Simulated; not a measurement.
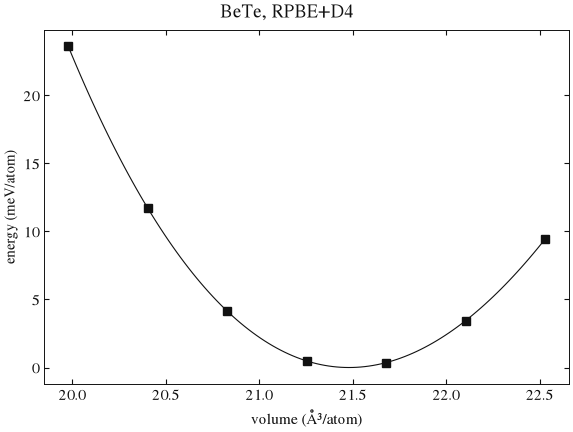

Figure. Energy against volume for BeTe, space group F-43m (No. 216).

A third-order Birch–Murnaghan fit gives V0 = 21.48 Å³/atom, B0 = 63.9 GPa and B′ = 4.0. The energy is 23.60 meV/atom at volume 19.98 Å³/atom and 9.43 meV/atom at 22.53 Å³/atom; the lowest computed point is at volume 21.68 Å³/atom (0.36 meV/atom).

How it was computed, with an electronic-structure code: plane-wave DFT, no spin polarisation; energies at scaled volumes of the given cell, shape and fractions fixed, counted from the fit's minimum, third-order Birch-Murnaghan fit. Level: RPBE with D4.

k mesh 8×8×8; occupations Fermi–Dirac; smearing width 0.05 eV; potentials built-in PAW; wave cutoff 420 eV; density cutoff 1680 eV.

Starting cell:
```cif
data_structure
_symmetry_space_group_name_H-M 'P 1'
_symmetry_Int_Tables_number 1
_cell_length_a 3.9174
_cell_length_b 3.9174
_cell_length_c 3.9174
_cell_angle_alpha 60.000
_cell_angle_beta 60.000
_cell_angle_gamma 60.000
_cell_volume 42.51
loop_
_atom_site_label
_atom_site_type_symbol
_atom_site_fract_x
_atom_site_fract_y
_atom_site_fract_z
_atom_site_occupancy
Te1 Te 0.75000 0.75000 0.75000 1
Be1 Be 0.00000 0.00000 0.00000 1
```

Limits of the calculation: the functional was run on potentials made for another functional.

Time and hardware: the RPBE+D4 equation of state behind this (2 atoms in its input) took 8.1 s (wall time) on 2 threads of Arm Neoverse V1. The host was shared, so the time is rough. The program was a development build.
